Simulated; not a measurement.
# Single-point calculation of SiC (part 2 of 2)

Continued. System: SiC (slab, 40 atoms in the cell). Method: DFT PBE+D3(BJ), scalar-relativistic, plane waves, PAW, no spin polarisation; cutoff 420 eV, 3×2×1 k-mesh, Gaussian smearing of 0.05 eV. The structure derives from an entry of the Crystallography Open Database. It belongs to a series of runs on one base structure; here: the slab at its places in the relaxed adsorbed structure.

### Output, continued
```
--- Forces (eV/Å), atoms counted from 1 ---
  atom   1  Si    -0.00264678    -2.85705099     1.62636626
  atom   2  Si     0.00129419    -2.86173673     1.63116062
  atom   3  Si     0.00199308    -2.84325491     1.66259363
  atom   4  Si     0.00042951    -2.86111007     1.63542172
  atom   5  C     -0.00503038     1.84177891    -0.55247885
  atom   6  C     -0.00516797     1.82571878    -0.53927758
  atom   7  C      0.00018633     1.84235520    -0.55253568
  atom   8  C      0.00923584     1.82962824    -0.54871898
  atom   9  Si     0.02357750     0.33873390    -0.73697803
  atom  10  Si     0.01822712     0.28427095    -0.78568306
  atom  11  Si    -0.02641212     0.31749047    -0.77854219
  atom  12  Si    -0.01205411     0.29212884    -0.78283209
  atom  13  C      0.00022720     0.71362587    -0.17604069
  atom  14  C      0.00064774     0.71255395    -0.34453572
  atom  15  C     -0.00198728     0.75649035    -0.38435459
  atom  16  C      0.00399290     0.70519159    -0.34057476
  atom  17  Si     0.00634740     0.02746283     0.06478257
  atom  18  Si    -0.01086861    -0.23192628    -0.05422076
  atom  19  Si    -0.00461181     0.00717759     0.01685491
  atom  20  Si     0.01249876     0.00860052     0.03484535
  atom  21  C      0.01597047     0.03649094     0.03614224
  atom  22  C     -0.02159513    -0.01439335    -0.07306111
  atom  23  C      0.00421807     0.02092709    -0.01632557
  atom  24  C      0.01506180    -0.01883866    -0.06737716
  atom  25  Si     0.08162055     0.16133979     0.14173152
  atom  26  Si    -0.26138698    -0.07367618    -0.01861209
  atom  27  Si    -0.08724202     0.16811436     0.15960927
  atom  28  Si     0.24406489    -0.01718677     0.10262474
  atom  29  C     -0.02307240     0.09262410     0.03218087
  atom  30  C     -0.01478053    -0.03296759    -0.01216161
  atom  31  C      0.01659646    -0.01083321    -0.08567097
  atom  32  C      0.03339611     0.24362582     0.24337273
  atom  33  Si     0.19646728     0.08434209     0.34619819
  atom  34  Si     0.03556371    -0.06920266     0.19087694
  atom  35  Si    -0.07815532    -1.10276290    -1.17931001
  atom  36  Si    -0.03801364    -0.08947810     0.17477959
  atom  37  C      0.01639176    -0.05752591    -0.17052547
  atom  38  C      0.28438531     0.45549474    -0.00998298
  atom  39  C     -0.01998966    -0.08402215    -0.13561784
  atom  40  C     -0.40938190     0.45968969     0.24585317
  max |Σ_I F_I| component: 1.10e-4 eV/Å
--- Band table (eV) ---
  k-point 0: bands = ["-16.3520", "-15.1143", "-14.8682", "-14.6986", "-13.8452", "-13.6053", "-13.4536", "-13.2202", "-13.1940", "-12.9114", "-12.7068", "-12.6475", "-12.5012", "-12.0916", "-11.9870", "-11.7553", "-11.5994", "-11.4213", "-10.9981", "-10.7418", "-9.7615", "-9.3672", "-8.8550", "-8.7968", "-8.6678", "-8.6621", "-8.4652", "-8.3354", "-7.9878", "-7.9065", "-7.7452", "-7.6531", "-7.1325", "-7.1079", "-6.5251", "-6.4911", "-6.1827", "-5.9200", "-5.7241", "-5.6601", "-5.5713", "-5.2926", "-5.1591", "-5.1028", "-4.9625", "-4.9186", "-4.6121", "-4.5094", "-4.2895", "-4.2652", "-4.1842", "-3.9302", "-3.8771", "-3.6872", "-3.6308", "-3.4671", "-3.4542", "-3.4291", "-3.3466", "-3.1975", "-3.0894", "-3.0659", "-3.0386", "-2.9064", "-2.8196", "-2.7528", "-2.6579", "-2.6270", "-2.3507", "-1.7812", "-1.6245", "-1.4029", "-1.3124", "-1.1916", "-1.1424", "-1.0187", "-0.9886", "-0.9738", "-0.6216", "-0.4591", "-0.4553", "-0.4243", "-0.1418", "0.1429", "0.5684", "0.8557", "1.0476", "1.1077", "1.5064", "2.2087", "2.4505", "2.5731", "3.2140", "3.2871", "3.7028", "3.7215", "3.8615", "3.9616", "4.2451", "4.3168", "4.3472", "4.4270", "4.5902", "4.7286", "4.8176", "4.8485", "4.9101", "4.9682", "5.0689", "5.3067", "5.4259", "5.5534", "5.5577", "5.6020", "5.6198", "5.7499", "5.8185", "5.8623", "5.9934", "6.0129"]
  k-point 1: bands = ["-15.9669", "-15.9364", "-14.7658", "-14.7389", "-13.2354", "-13.2083", "-13.0804", "-13.0783", "-13.0090", "-12.9824", "-12.9552", "-12.9400", "-12.3275", "-12.3068", "-12.2330", "-12.2316", "-11.8284", "-11.7890", "-10.8867", "-10.8824", "-8.8515", "-8.8137", "-8.5410", "-8.4663", "-8.4623", "-8.4519", "-8.4474", "-8.4133", "-8.0652", "-8.0491", "-8.0377", "-8.0355", "-7.9076", "-7.8984", "-7.1590", "-7.1316", "-5.5858", "-5.5332", "-5.3006", "-5.2438", "-5.1733", "-5.1628", "-4.9164", "-4.8982", "-4.6745", "-4.6617", "-4.6554", "-4.6368", "-4.4878", "-4.4328", "-4.0512", "-4.0086", "-3.9770", "-3.9477", "-3.7048", "-3.6900", "-3.4560", "-3.4014", "-3.2445", "-3.2378", "-3.1592", "-3.1534", "-3.1437", "-3.1215", "-2.8780", "-2.8414", "-2.3992", "-2.3515", "-2.0565", "-2.0324", "-1.6784", "-1.6329", "-1.5016", "-1.4982", "-1.1669", "-1.1317", "-0.8841", "-0.8711", "-0.4931", "-0.4868", "-0.2798", "-0.2425", "0.1989", "0.3655", "0.5193", "0.5253", "1.3991", "1.5384", "1.9845", "2.2457", "2.6184", "2.6214", "2.6458", "2.6579", "3.1015", "3.1690", "3.3835", "3.4725", "3.9646", "3.9949", "4.1381", "4.1621", "4.7326", "4.7524", "4.7703", "4.8612", "4.9001", "4.9199", "5.1069", "5.1207", "5.1677", "5.2116", "5.4817", "5.5139", "5.5335", "5.5704", "5.8185", "5.8617", "6.0951", "6.1178"]
  k-point 2: bands = ["-15.9917", "-14.9421", "-14.7627", "-14.5363", "-14.3707", "-13.7511", "-13.6407", "-13.5376", "-13.4755", "-13.2711", "-12.8673", "-12.7226", "-12.3713", "-12.3286", "-12.0209", "-11.7442", "-11.5753", "-11.4657", "-11.2608", "-11.0517", "-8.5571", "-8.5447", "-8.4413", "-8.3292", "-8.1646", "-8.1464", "-8.0744", "-7.8904", "-7.8466", "-7.6540", "-7.4612", "-7.2691", "-6.6497", "-6.4758", "-6.4107", "-6.1845", "-6.0578", "-5.9400", "-5.8918", "-5.7963", "-5.7365", "-5.7218", "-5.5426", "-5.3063", "-5.1429", "-5.0779", "-4.9278", "-4.8314", "-4.6650", "-4.5665", "-4.3622", "-4.3009", "-4.2650", "-4.2017", "-4.1387", "-3.7997", "-3.7672", "-3.6050", "-3.5945", "-3.5528", "-3.4333", "-3.3935", "-3.2899", "-3.1550", "-3.0339", "-2.8660", "-2.8587", "-2.7614", "-2.6911", "-2.5049", "-2.4530", "-2.3889", "-1.6821", "-1.4172", "-1.1941", "-1.1760", "-1.1551", "-1.0530", "-0.6867", "-0.5675", "0.0543", "0.1893", "0.3316", "0.6549", "0.7931", "1.0780", "1.5549", "1.9189", "2.1451", "2.4241", "2.6929", "3.3216", "3.8519", "3.9120", "4.1629", "4.1996", "4.2393", "4.4079", "4.4508", "4.5671", "4.7123", "4.7859", "4.7888", "4.8367", "4.8750", "4.9245", "4.9579", "5.0595", "5.1703", "5.3264", "5.3588", "5.4728", "5.6038", "5.6954", "5.7192", "5.8109", "5.9084", "5.9694", "6.0417", "6.0805"]
  k-point 3: bands = ["-15.6125", "-15.5833", "-14.5906", "-14.5631", "-14.4214", "-14.3924", "-13.4428", "-13.4164", "-12.7947", "-12.7944", "-12.6694", "-12.6549", "-12.3188", "-12.3128", "-11.9561", "-11.9547", "-11.8901", "-11.8686", "-11.3282", "-11.3273", "-8.8686", "-8.8341", "-8.2659", "-8.2137", "-8.1558", "-8.1207", "-7.8899", "-7.8690", "-7.5877", "-7.5707", "-7.2992", "-7.2785", "-6.8747", "-6.8614", "-6.4690", "-6.4638", "-6.0316", "-6.0087", "-5.6351", "-5.6046", "-5.5850", "-5.5674", "-5.2980", "-5.2617", "-5.1359", "-5.1101", "-4.9759", "-4.9549", "-4.4095", "-4.3829", "-4.1781", "-4.1721", "-4.0749", "-4.0477", "-3.8608", "-3.8561", "-3.7693", "-3.7624", "-3.7448", "-3.7276", "-3.5765", "-3.5611", "-3.2124", "-3.1977", "-3.0993", "-3.0662", "-2.9101", "-2.8711", "-2.8644", "-2.8528", "-2.3317", "-2.3216", "-1.3463", "-1.3189", "-1.3053", "-1.2458", "-0.8888", "-0.8826", "-0.8565", "-0.8535", "0.0642", "0.1079", "0.4452", "0.4617", "0.7689", "1.0351", "1.5336", "1.7960", "2.7351", "2.7612", "3.0326", "3.0816", "3.1231", "3.1346", "3.7605", "3.8278", "4.1097", "4.1658", "4.3042", "4.3658", "4.3787", "4.4338", "4.8906", "4.9368", "4.9547", "4.9797", "5.2005", "5.2404", "5.3320", "5.3749", "5.6115", "5.6329", "5.7008", "5.7121", "5.9861", "6.0019", "6.0664", "6.1299", "6.2233", "6.2330"]
```

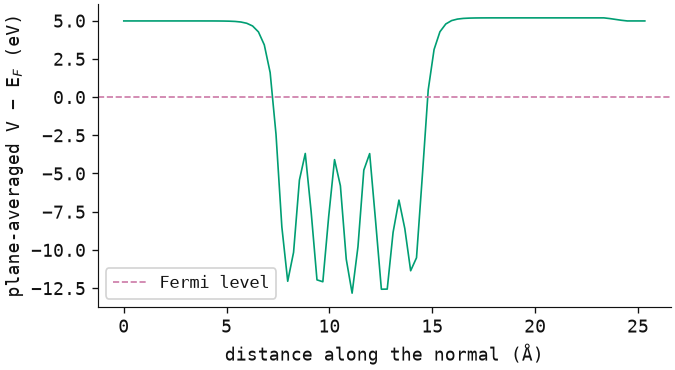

**Figure 1.** Plane average of the electrostatic potential energy of an electron across the cell, from the Fermi level. The vacuum level lies 5.18 eV above the Fermi level on the upper side and 4.98 eV on the lower.

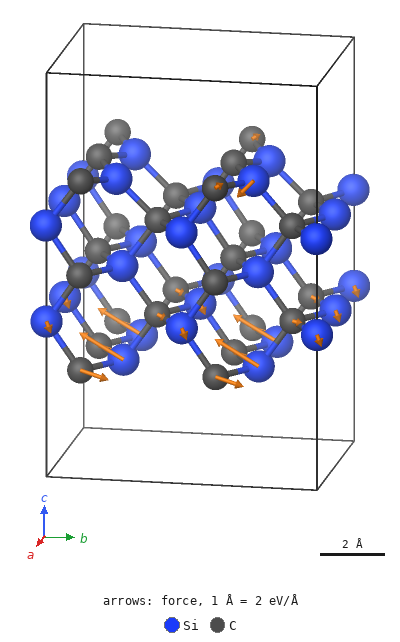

**Figure 2.** Forces on the atoms as orange arrows (ball-and-stick view of the cell of the calculation, with the vacuum cut short, seen slightly off an axis); the smallest are left out. The largest act on Si2, Si3, Si4 (3.30 eV/Å); Si1 (3.29 eV/Å); C5, C7 (1.92 eV/Å); C8 (1.91 eV/Å), among others. Atoms are counted from 1 in the order of the input and aren't labelled in the picture. The geometry is not a stationary point of this energy.

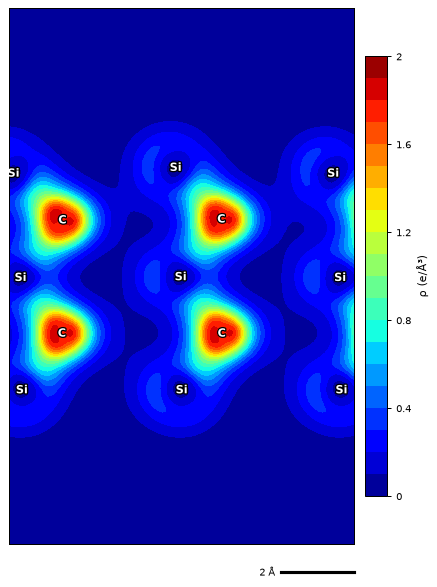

**Figure 3.** Valence charge density (pseudo) on the (100) plane of the calculation cell, a cut from vacuum to vacuum. The section cuts through Si and C sites. Si–C (1.84 Å): ρ is about 0.94 e/Å³ halfway. Si–C (1.88 Å): ρ at the midpoint is about 0.87 e/Å³. Si–C (1.93 Å): ρ is about 0.8 e/Å³ halfway. The density dies away to nearly zero in the vacuum. The fields are those of the smooth PAW valence density.

Timing: the PBE+D3(BJ) single point behind this (40 atoms in its input) needed 38 s of wall time on 4 threads of Arm Neoverse V1, with a peak memory of 2.7 GiB. The command was `dft run input.yaml --threads 4 --pin off --max-ram 10240MiB --backend cpu --events-out ev --progress --plain --runs-dir out`. The host was shared with other jobs. The program was a development build.
